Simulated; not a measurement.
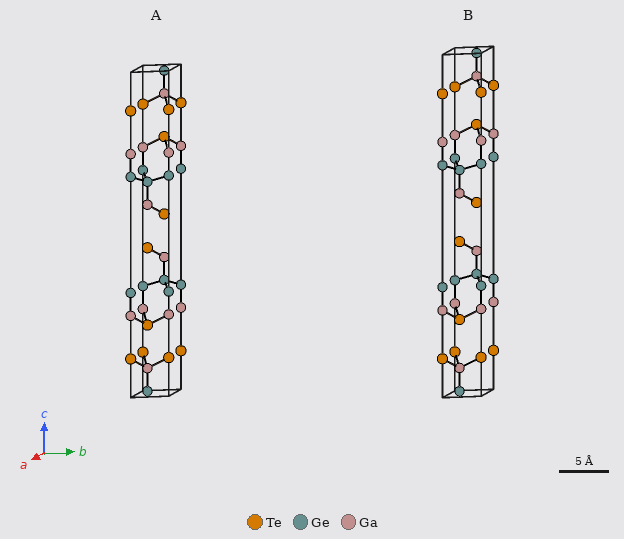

Two geometries of a crystal of GaGeTe (set up in R-3m), drawn at one scale. One is the start of a relaxation, the other its converged end. The picture is a ball-and-stick view of the conventional cell (3 times the calculation's cell), seen slightly off an axis. Lengths and directions refer to the drawn axes.

Level of theory: Kohn-Sham DFT of a periodic cell, LDA, built-in PAW. (plane-wave cutoff 420 eV; k-point mesh 8 × 8 × 8; occupations fermi-dirac; smearing width 0.05 eV; no spin polarisation; cell and atoms relaxed; force threshold 0.01 eV/Å; at most 40 steps)

> Which one is relaxed?

Structure A is the relaxed one. The run lets cell and atoms move. The largest moves relative to the cell, 0.18 Å, are those of Te atoms. Largest moves by element: Te 0.18 Å, Ga 0.11 Å, Ge 0.02 Å. Cell: a = b 4.072 → 4.013 Å (−1.4 %), c 36.015 → 34.159 Å (−5.2 %). Volume −7.9 %. Near-neighbour distances that change, for instance: Ge–Ge 2.483 → 2.448 Å, Ga–Te 2.666 → 2.636 Å, Ga–Ge 2.436 → 2.406 Å. The space group stays R-3m (No. 166). After 4 accepted moves (5 points after the start) the energy has fallen by 80.1 meV per cell of the calculation. Largest force component: 0.13 eV/Å at the start, 0.0063 eV/Å at the end. Pressure: −2.11 GPa at the start and −0.01 GPa at the end. At 1 point the geometry stayed and the basis and grid were re-selected for the new cell (energy shift of 2.4 meV per cell of the calculation at most each time).

Run time: the LDA cell relaxation behind this (6 atoms in its input) took 2 min on 2 threads of Arm Neoverse V1, with a peak memory of 0.74 GiB. Launch command: `dft run input.yaml --threads 2 --pin off --max-ram 5632MiB --backend cpu --events-out ev --progress --plain --runs-dir out`. The host was shared, so the time is rough. The program was a development build.
